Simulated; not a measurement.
**Geometry relaxation of MoSi$_{2}$**

System: MoSi$_{2}$ (P6₂22, 9 atoms in the cell).
Method: DFT PBE, scalar-relativistic, plane waves, PAW, no spin polarisation.

The structure derives from a Materials Project entry. It belongs to a series of runs on one base structure; here: the database's cell, atoms relaxed. Figures and captions count atoms from 1; the log counts them from 0 in places.

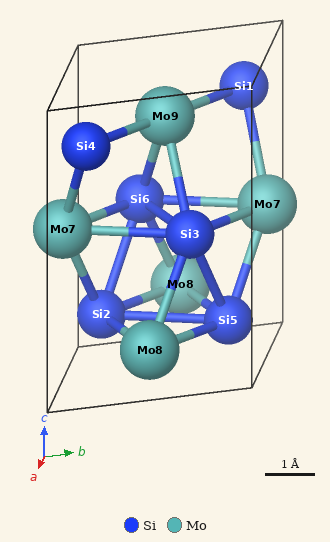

Fig. 1: The structure as given in the input (ball-and-stick view of the cell of the calculation, seen at an oblique angle; atoms are numbered from 1 in the order of the input). Near neighbours in the crystal (not all of them lie inside the picture): Si has 5 Mo at 2.57 to 2.67 Å and 5 Si at 2.55 to 2.67 Å; Mo has 10 Si at 2.57 to 2.67 Å.

**Input**
```yaml
crystal:
  lattice:
    - [4.5854715599, 0.0, 0.0]
    - [-2.29273578, 3.9711348592, 0.0]
    - [0.0, 0.0, 6.5797601]
  atoms:
    - { symbol: Si, position: [0.16387298, 0.83612702, 0.83333333] }
    - { symbol: Si, position: [0.32774596, 0.16387298, 0.16666667] }
    - { symbol: Si, position: [0.83612702, 0.67225404, 0.5] }
    - { symbol: Si, position: [0.83612702, 0.16387298, 0.83333333] }
    - { symbol: Si, position: [0.67225404, 0.83612702, 0.16666667] }
    - { symbol: Si, position: [0.16387298, 0.32774596, 0.5] }
    - { symbol: Mo, position: [0.5, 0.0, 0.5] }
    - { symbol: Mo, position: [0.0, 0.5, 0.16666667] }
    - { symbol: Mo, position: [0.5, 0.5, 0.83333333] }
basis:
  ecutwfc: 420
kpoints:
  mp_grid: { grid: [12, 12, 6] }
hamiltonian:
  xc: pbe
scf:
  occupations: { method: gaussian, width: 0.01 }
output:
  forces: true
  stress: true
  eigenvalues: true
  write_density: true
  write_potential: true
  elf: true
  volumetric_format: npy
relax:
  adjacent_minimum: "off"
  f_tol: 0.01
  max_steps: 40
```

Run as:
```bash
dft run input.yaml --threads 2 --pin off --max-ram 5120MiB --backend cpu --events-out ev --progress --plain --runs-dir out
```

**The program's output**
```
Warning: output.stress: scf.convergence.dr2_threshold = 1e-7 eV (the SCF's general default) is looser than the 9e-10 eV advised for a printed stress (1e-10 eV for each atom of the cell: 9). What an SCF threshold leaves in a stress goes as its square root, and in the free energy as the threshold itself, and one threshold admits the most on a small cell: of the crystals measured, under no hybrid functional and no lock of the moments, on runs that ended without the residual-converged pass, on stresses that held no estimate of that error, the worst erred by over 100 MPa in a component at 1e-7 eV an atom and by under 5 at 1e-10. Every solve of this run answers to scf.convergence.dr2_threshold, and the tensor of one is reported: a single SCF on the reported geometry and on this run's grids (its basis.xc_grid and basis.ecutrho_ratio typed), with scf.convergence.dr2_threshold at 9e-10 eV or tighter, prints it and tightens no other solve. Else set scf.convergence.dr2_threshold to 9e-10 eV or tighter. The threshold is an SCF's pass mark: one that does not reach it within its budget of iterations ends unconverged, or closes short of it on a stop that the run arms, and scf.convergence.dr2_threshold's page says what that costs each kind of run
Engine: dft, aarch64-unknown-linux-gnu
Pseudopotentials: kind: paw
Pseudopotential: Si, paw, valence charge 4, recommended cutoff 420 eV (normal), Si.paw
Pseudopotential: Mo, paw, valence charge 14, recommended cutoff 420 eV (normal), Mo.paw
Functional definition: PBE
  parameter kappa = 0.804
  parameter beta = 0.06672455060314922
  exchange = pbe_x(kappa = kappa, mu = beta*pi^2/3)
  correlation = pbe_c(beta = beta)
Crystal: 9 atoms, lattice volume = 119.814 Å³
Basis set: ecut = 420 eV, 2331 PW (Γ), exchange–correlation on 64×64×90 points (8 copies of the dense FFT grid, shifted against one another)
Bands: 42, of which v1, the nominal top of the filled ones, is band 33 counted from 1 (32 counted from 0)
Symmetry: 12 space group operations
Space group: P6222 (ITA 180), of the structure as read, at distance tolerance 4.9e-5 Å
k-points: 76 of 864 (time reversal used)
Non-local potential: Si, projectors of the file, l = 0: 2, l = 1: 2, l = 2: 2
Non-local potential: Mo, projectors of the file, l = 0: 3, l = 1: 2, l = 2: 2, l = 3: 1
PAW form: soft (Blöchl's): semilocal exchange-correlation on the pseudo side does not see the compensation charge
PAW one-centre angular grid: Si, 110 points (default); XC on 64 Gauss nodes
PAW one-centre angular grid: Mo, 590 points (default); XC on 64 Gauss nodes
Initial density: superposition of atomic densities (neutral atoms: chi_scale 0, normalization atom), corrected by the library's trained network
Initial wavefunctions: pseudopotential atomic-orbital guess
Functional: x = pbe(κ = 0.804, μ = 0.2195149727645171), c = pbe(β = 0.06672455060314922)
SCF iter   1: F=—  HF=-18687.109651 eV  |F-HF|=—  |Δ(HF+E_count)|=         —  Δρ=6.70e-3  dr2=4.25e-2  ethr=1.77e-3  ⟨swp⟩=7.1  Hψ=13682  notcnv=0
preconditioner: auto → Resta (q_TF=auto, 2.470 Å⁻¹)  ε∞=10.3  [insulator: Δε(μ)=0.065 eV  Ē_g=7.214 eV  σ=0.010 eV  W_gap=1.00  n_scr=22 (ndim 8)  ℏωp=22.0 eV  f_vac=0.000  D(μ)=0.00/eV (n_scr^D=0)  ε∞_Penn≈10.3]
SCF iter   2: F=—  HF=-18687.107800 eV  |F-HF|=—  |Δ(HF+E_count)|=   1.85e-3  Δρ=3.38e-3  dr2=7.18e-3  ethr=6.44e-5  ⟨swp⟩=2.1  Hψ=4447  notcnv=0  defer=222
SCF iter   3: F=—  HF=-18687.108113 eV  |F-HF|=—  |Δ(HF+E_count)|=   3.12e-4  Δρ=6.43e-4  dr2=2.35e-4  ethr=1.09e-5  ⟨swp⟩=2.0  Hψ=4137  notcnv=0  defer=226
SCF iter   4: F=—  HF=-18687.108145 eV  |F-HF|=—  |Δ(HF+E_count)|=   3.20e-5  Δρ=6.45e-5  dr2=2.10e-6  ethr=3.56e-7  ⟨swp⟩=2.6  Hψ=4520  notcnv=0  defer=226
iter 5 did not close the SCF: its close was put off for the readings that it lacked (scf_convergence_deferred on its scf_iter line)
SCF iter   5: F=-18687.108145 eV  HF=-18687.108145 eV  |F-HF|=3.43e-9  |Δ(HF+E_count)|=   6.85e-7  Δρ=7.50e-6  dr2=4.28e-8  ethr=3.18e-9  ⟨swp⟩=1.6  Hψ=3902  notcnv=0  defer=226
SCF iter   6: F=-18687.108145 eV  HF=-18687.108145 eV  |F-HF|=3.64e-12  |Δ(HF+E_count)|=   3.55e-9  Δρ=1.20e-6  dr2=1.13e-9  ethr=6.48e-11  ⟨swp⟩=10.4  Hψ=19504  notcnv=0
SCF 1 converged in 6 iterations: F = -18687.108145 eV  dr2 = 1.13e-9
  greatest PAW one-centre occupation: 0.998 electrons in one spin orbital (limit 2), on the Mo atom at site 8 (counted from 0), in its partial waves of l = 0
relax step   1: F+E_penalty+E_count = -18687.10814530 eV  Δ(F+E_penalty+E_count) = +0.000e0 eV  max|allowed force component| = 1.034e-2 eV/Å  Δτ_max = 0.0000 Å  (6 SCF iters, dr2 threshold 2.50e-6 eV, accepted)
Initial density: handed on by an earlier stage of this run
Initial wavefunctions: those handed on with the density
iter 1 solved again at ethr=5.27e-9 eV; its pass at ethr=3.10e-3 eV (dr2=3.48e-6 eV) is discarded
SCF iter   1: F=—  HF=-18687.108167 eV  |F-HF|=—  |Δ(HF+E_count)|=         —  Δρ=4.19e-5  dr2=3.62e-6  ethr=5.27e-9  ⟨swp⟩=2.2  Hψ=9587  notcnv=0  defer=162
preconditioner: auto → Resta (q_TF=auto, 2.470 Å⁻¹)  ε∞=10.3  [insulator: Δε(μ)=0.054 eV  Ē_g=7.226 eV  σ=0.010 eV  W_gap=1.00  n_scr=22 (ndim 8)  ℏωp=22.0 eV  f_vac=0.000  D(μ)=0.00/eV (n_scr^D=0)  ε∞_Penn≈10.3]
SCF iter   2: F=—  HF=-18687.108165 eV  |F-HF|=—  |Δ(HF+E_count)|=   1.79e-6  Δρ=2.35e-5  dr2=1.14e-6  ethr=5.27e-9  ⟨swp⟩=2.5  Hψ=4396  notcnv=0  defer=162
iter 3 did not close the SCF: its close was put off for the readings that it lacked (scf_convergence_deferred on its scf_iter line)
SCF iter   3: F=-18687.108165 eV  HF=-18687.108165 eV  |F-HF|=4.97e-9  |Δ(HF+E_count)|=   3.21e-7  Δρ=2.68e-6  dr2=8.67e-9  ethr=1.73e-9  ⟨swp⟩=2.0  Hψ=4475  notcnv=0  defer=162
iter 4 did not close the SCF: its close was put off for the readings that it lacked (scf_convergence_deferred on its scf_iter line)
SCF iter   4: F=-18687.108165 eV  HF=-18687.108165 eV  |F-HF|=1.67e-10  |Δ(HF+E_count)|=  9.06e-10  Δρ=7.72e-7  dr2=5.34e-10  ethr=1.31e-11  ⟨swp⟩=2.0  Hψ=4469  notcnv=0  defer=162
iter 5 did not close the SCF: its close was put off for the readings that it lacked (scf_convergence_deferred on its scf_iter line)
SCF iter   5: F=-18687.108165 eV  HF=-18687.108165 eV  |F-HF|=1.46e-11  |Δ(HF+E_count)|=  3.27e-11  Δρ=1.94e-7  dr2=4.07e-11  ethr=1.00e-12  ⟨swp⟩=2.5  Hψ=4662  notcnv=0  defer=162
SCF iter   6: F=-18687.108165 eV  HF=-18687.108165 eV  |F-HF|=3.64e-12  |Δ(HF+E_count)|=  3.64e-12  Δρ=2.18e-8  dr2=5.25e-13  ethr=1.00e-12  ⟨swp⟩=7.2  Hψ=14584  notcnv=0
SCF 2 converged in 6 iterations: F = -18687.108165 eV  dr2 = 5.25e-13
relax step   2: F+E_penalty+E_count = -18687.10816454 eV  Δ(F+E_penalty+E_count) = -1.924e-5 eV  max|allowed force component| = 1.189e-3 eV/Å  Δτ_max = 0.0006 Å  (6 SCF iters, accepted)
```

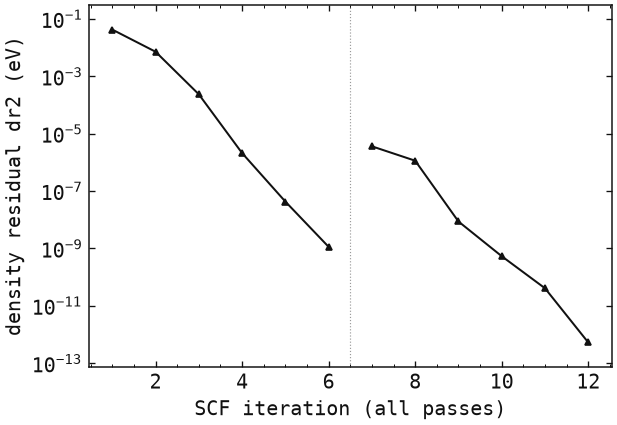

Fig. 2: Convergence of the self-consistent field: density residual dr2 against the SCF iteration. The dotted lines part the SCF passes of the relaxation: geometry steps, rejected trials and re-solves on a re-selected basis. The passes take 6 and 6 iterations.

```
SCF converged after 6 iterations
Free energy (F): -18687.108165 eV
Harris-Foulkes:  -18687.108165 eV  (|F-HF|=3.64e-12)
Internal energy: -18687.108165 eV  (E = F + TS)
E sigma→0 (E₀):  -18687.108165 eV
Entropy (-TS):   -0.000000 eV (-0.000 meV/atom)
Fermi energy:    16.685913 eV
--- Per-component energies (eV) ---
  E_band       = -127.637206
  E_kinetic    = 1597.220552
  E_local      = -3424.565388  (includes V_loc(G=0)·N_el)
  E_nonlocal   = 579.027239
  E_hartree    = 1277.894912
  E_xc         = -896.302486
  E_vxc        = -987.642672  (∫ρ·V_xc dr)
  E_paw        = -12680.850076  (= ΣΔE_a)
  E_vpaw       = -447.466850  (= ΣTr[D̂ρ^β])
  E_aug_tail   = 0.000127  (compensation charges beyond the density's cutoff)
  E_ewald      = -5139.533045
  E_smearing   = -0.000000  (= −TS)
  E_closure    = 0.000000  (closes the sum)
  Σ components = -18687.108165   (vs F -18687.108165, Δ=0.00e0)
--- Forces (eV/Å), atoms counted from 1 ---
  atom   1  Si     0.00102994    -0.00059463    -0.00000000
  atom   2  Si     0.00102994     0.00059463     0.00000000
  atom   3  Si     0.00000000    -0.00118927     0.00000000
  atom   4  Si    -0.00102994     0.00059463    -0.00000000
  atom   5  Si    -0.00102994    -0.00059463     0.00000000
  atom   6  Si    -0.00000000     0.00118927     0.00000000
  atom   7  Mo    -0.00000000     0.00000000     0.00000000
  atom   8  Mo     0.00000000    -0.00000000    -0.00000000
  atom   9  Mo     0.00000000     0.00000000     0.00000000
  max |Σ_I F_I| component: 9.14e-17 eV/Å
--- Stress (GPa, compression-positive) ---
        3.566523       0.000000       0.000000
        0.000000       3.566523       0.000000
       -0.000000       0.000000       3.458250
  P = ⅓ Tr σ = 3.5304 GPa (35.304 kbar)
--- Band table (eV; the first three rows and the last of 76) ---
  k-point 0: bands = ["-44.4825", "-44.4521", "-44.4521", "-18.7243", "-18.7219", "-18.7219", "-18.7124", "-18.7124", "-18.6255", "-18.5667", "-18.5667", "-18.5497", "2.5922", "5.6758", "5.6758", "9.3463", "10.0616", "10.0616", "10.5638", "10.5638", "11.4067", "11.7113", "11.7113", "12.0409", "12.9721", "12.9721", "13.4220", "13.4220", "13.6313", "13.6313", "13.9093", "14.5537", "15.8351", "18.6485", "19.0093", "19.0093", "19.1155", "19.1631", "19.4286", "19.4286", "19.6302", "19.6302"]
  k-point 1: bands = ["-44.4812", "-44.4587", "-44.4468", "-18.7497", "-18.7205", "-18.7202", "-18.7041", "-18.6868", "-18.6265", "-18.5909", "-18.5572", "-18.5459", "2.6947", "4.8687", "6.4795", "9.4285", "9.9327", "10.2918", "10.3209", "10.8928", "10.9603", "11.4193", "11.5969", "11.8003", "13.2335", "13.2497", "13.2567", "13.6563", "13.6971", "13.7182", "14.0434", "14.6011", "16.0509", "18.7271", "18.8129", "19.0578", "19.0778", "19.1734", "19.1927", "19.2027", "19.5229", "19.6451"]
  k-point 2: bands = ["-44.4777", "-44.4657", "-44.4433", "-18.7675", "-18.7255", "-18.7109", "-18.6987", "-18.6479", "-18.6282", "-18.6128", "-18.5784", "-18.5320", "2.9965", "4.1190", "7.2039", "9.6596", "9.7667", "9.9897", "10.1161", "11.0693", "11.1871", "11.2044", "11.3031", "11.4378", "13.0457", "13.1593", "13.2434", "13.3630", "14.0133", "14.4085", "14.5601", "14.8774", "16.3053", "18.6978", "18.7243", "18.7599", "19.1305", "19.2054", "19.2645", "19.2983", "19.3421", "19.4570"]
  k-point 75: bands = ["-44.4718", "-44.4571", "-44.4571", "-18.7678", "-18.7592", "-18.7592", "-18.6730", "-18.6730", "-18.6517", "-18.5648", "-18.5648", "-18.5263", "5.5901", "5.5901", "5.8744", "6.9819", "6.9819", "8.3496", "10.6057", "10.8317", "10.8317", "11.6269", "12.8029", "12.8029", "13.3358", "13.3358", "13.4220", "13.4905", "14.7869", "14.7869", "15.1518", "15.1518", "16.0443", "17.2659", "17.8442", "17.8442", "18.4972", "18.4972", "18.6356", "18.8731", "18.8731", "19.9113"]
--- Relaxed structure (2 steps of the walk, 2 accepted, 0 SCFs on fresh bases) ---
  F+E_penalty+E_count = -18687.10816454 eV   max|allowed force component| = 1.189e-3 eV/Å
  atoms:
    - { symbol: Si, position: [0.16394302693835894, 0.836056973061641, 0.8333333333333334] }
    - { symbol: Si, position: [0.3278860538767181, 0.16394302693835902, 0.16666666666666666] }
    - { symbol: Si, position: [0.836056973061641, 0.6721139461232819, 0.5] }
    - { symbol: Si, position: [0.836056973061641, 0.16394302693835905, 0.8333333333333334] }
    - { symbol: Si, position: [0.6721139461232818, 0.8360569730616408, 0.16666666666666666] }
    - { symbol: Si, position: [0.16394302693835905, 0.32788605387671815, 0.5] }
    - { symbol: Mo, position: [0.5, -4.0389678347315804e-28, 0.5] }
    - { symbol: Mo, position: [0.0, 0.5, 0.16666666666666666] }
    - { symbol: Mo, position: [0.5, 0.5, 0.8333333333333334] }
```

**Trajectory as extended XYZ (Å, eV, eV/Å), 2 frames, from step=1 to step=2**
```
9
Lattice="4.5855 0.0000 0.0000 -2.2927 3.9711 0.0000 0.0000 0.0000 6.5798" Properties=species:S:1:pos:R:3:forces:R:3 step=1 energy=-18687.10814
Si   -1.1656    3.3204    5.4831    0.0090  -0.0052   0.0000
Si    1.1272    0.6508    1.0966    0.0090   0.0052   0.0000
Si    2.2927    2.6696    3.2899    0.0000  -0.0103   0.0000
Si    3.4583    0.6508    5.4831   -0.0090   0.0052   0.0000
Si    1.1656    3.3204    1.0966   -0.0090  -0.0052   0.0000
Si    0.0000    1.3015    3.2899    0.0000   0.0103   0.0000
Mo    2.2927    0.0000    3.2899    0.0000   0.0000   0.0000
Mo   -1.1464    1.9856    1.0966    0.0000   0.0000   0.0000
Mo    1.1464    1.9856    5.4831    0.0000   0.0000   0.0000
9
Lattice="4.5855 0.0000 0.0000 -2.2927 3.9711 0.0000 0.0000 0.0000 6.5798" Properties=species:S:1:pos:R:3:forces:R:3 step=2 energy=-18687.10817
Si   -1.1651    3.3201    5.4831    0.0010  -0.0006   0.0000
Si    1.1276    0.6510    1.0966    0.0010   0.0006   0.0000
Si    2.2927    2.6691    3.2899    0.0000  -0.0012   0.0000
Si    3.4578    0.6510    5.4831   -0.0010   0.0006   0.0000
Si    1.1651    3.3201    1.0966   -0.0010  -0.0006   0.0000
Si    0.0000    1.3021    3.2899    0.0000   0.0012   0.0000
Mo    2.2927    0.0000    3.2899    0.0000   0.0000   0.0000
Mo   -1.1464    1.9856    1.0966    0.0000   0.0000   0.0000
Mo    1.1464    1.9856    5.4831    0.0000   0.0000   0.0000
```

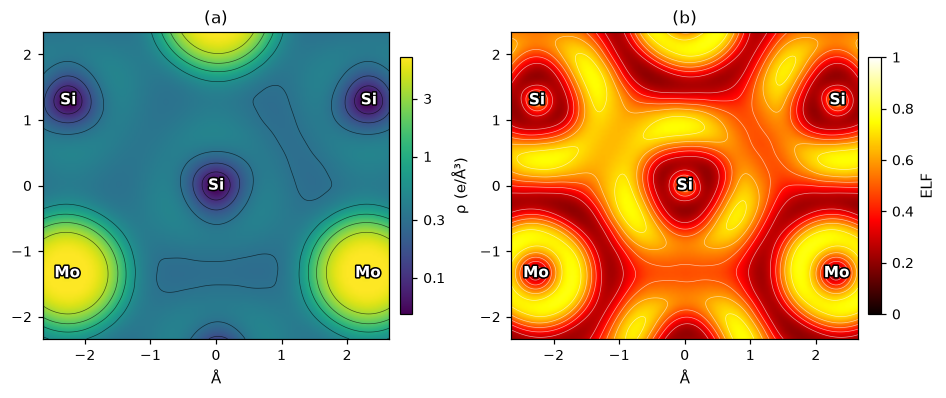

Fig. 3: (a) valence charge density (pseudo); (b) electron localisation function on the (001) plane of the conventional cell. Si–Si (2.60 Å): ρ is about 0.34 e/Å³ halfway, a local maximum along the line; the ELF peaks at about 0.65 between the atoms. Si–Mo (2.64 Å): the density is about 0.39 e/Å³ at the midpoint; the ELF is about 0.40 at the midpoint. Si–Si (2.67 Å): the density is about 0.3 e/Å³ at the midpoint; the ELF is about 0.50 at the midpoint. Away from the nuclei the density in this plane falls to 0.29 e/Å³ at its lowest. The strong features right at Mo lie inside the PAW spheres (semicore, d or f shells) and say nothing about bonding. The plotted fields are those of the smooth pseudo-waves, so they aren't physical inside the PAW spheres.

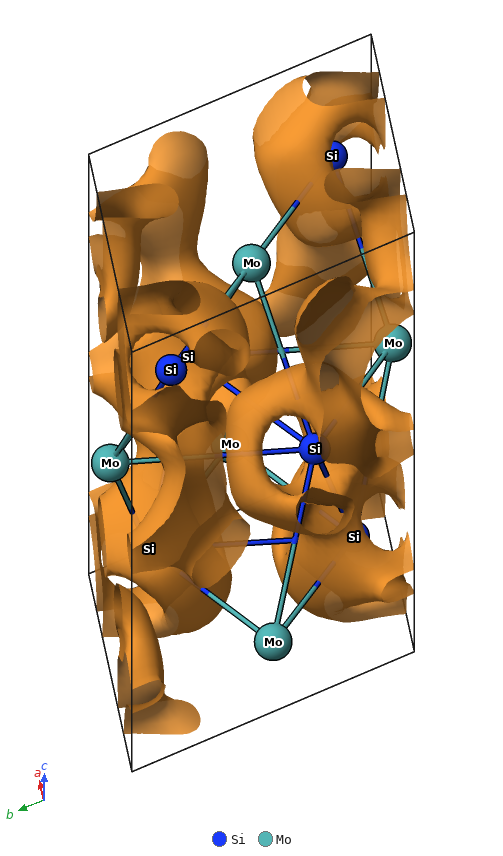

Fig. 4: Isosurface of the ELF at 0.6 (orange), seen at an oblique angle. Only the valence region is drawn (cores and ρ < 0.01 e/Å³ removed). Sticks mark near contacts. The outline is the cell set on symmetry axes. Values along some short contacts: Si–Si (2.55 Å): the ELF peaks at about 0.70 between the atoms. Si–Mo (2.57 Å): the ELF is about 0.40 at the midpoint.

**Summary**

- outcome: converged
- space group (tolerance 0.01 Å): P6₂22 (180)
- electrons treated: 66
- free energy: −18687.1082 eV
- Fermi energy: 16.686 eV
- gap on the k-point mesh: 0.05 eV
- pressure: 3.53 GPa
- final volume: 119.81 Å³
- largest force (length of the vector) at the end: 0.001 eV/Å
- final cell: a = 4.585 Å, b = 4.585 Å, c = 6.580 Å, α = 90.00°, β = 90.00°, γ = 120.00°
- hardware: 2 threads of Arm Neoverse V2, 24 GiB of memory available, shared host
- wall time: 38 s (CPU time 75 s)
- peak memory: 0.57 GiB

**Remarks**

The program warns: the SCF threshold is looser than advised for the printed stress.
